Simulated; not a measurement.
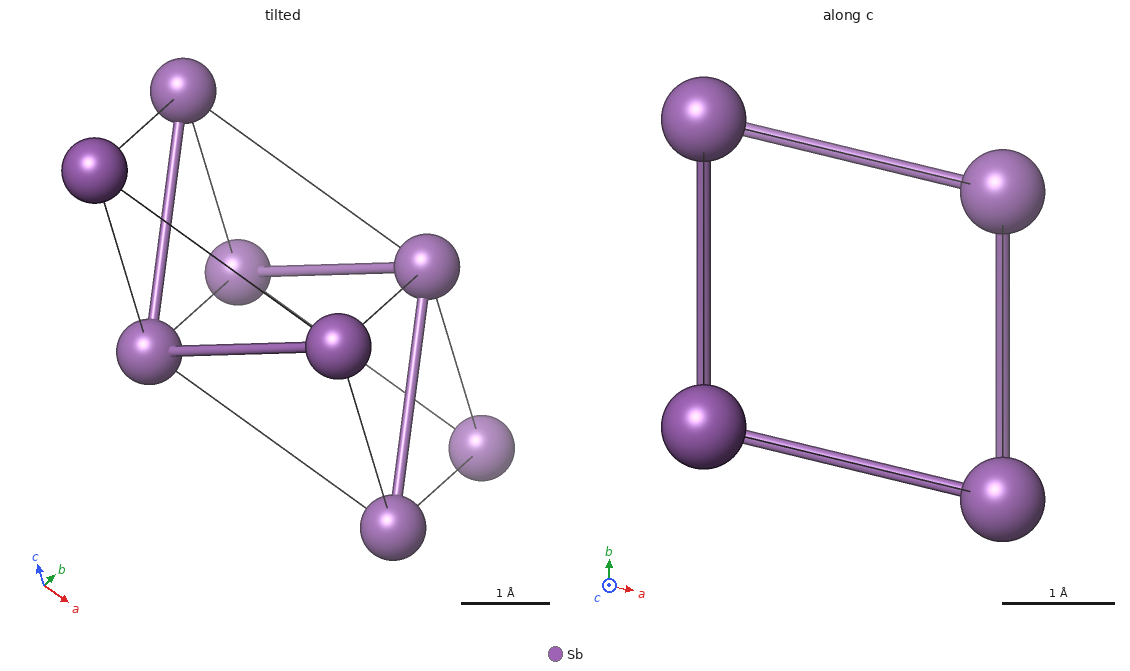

Drawn in the ball-and-stick manner and seen slightly off an axis and along the c axis. The simulation cell is drawn as a box.

Input
```yaml
crystal:
  lattice:
    - [-1.5292439776, 1.5292439776, 2.7526175078]
    - [1.5292439776, -1.5292439776, 2.7526175078]
    - [1.5292439776, 1.5292439776, -2.7526175078]
  atoms:
    - { symbol: Sb, position: [0.0, 0.0, 0.0] }
basis:
  ecutwfc: 420
kpoints:
  mp_grid: { grid: [22, 22, 22] }
hamiltonian:
  xc: pbesol
scf:
  occupations: { method: gaussian, width: 0.15 }
output:
  forces: true
  stress: true
  eigenvalues: true
```

Theory: DFT PBEsol, scalar-relativistic, plane waves, PAW. Numerical settings: an energy cutoff of 420 eV, k-points on a 22×22×22 grid, Gaussian smearing of 0.15 eV, no spin polarisation.

What does the calculation say: metal or gapped?

No gap: in this calculation bands cross the Fermi level.

Would the cell expand or shrink if it could?

The computed pressure is 2.7 GPa (compressed: it would expand). The stress isn't hydrostatic: its largest component is 3.3 GPa in size.

The cell started as a structure listed in the Materials Project. The cell was then strained or its atoms displaced on purpose. It was run through an electronic-structure code as a DFT input.

Run time: the PBEsol single point behind this took 4.5 s (wall time) on one thread (processor not recorded). The program was a development build.
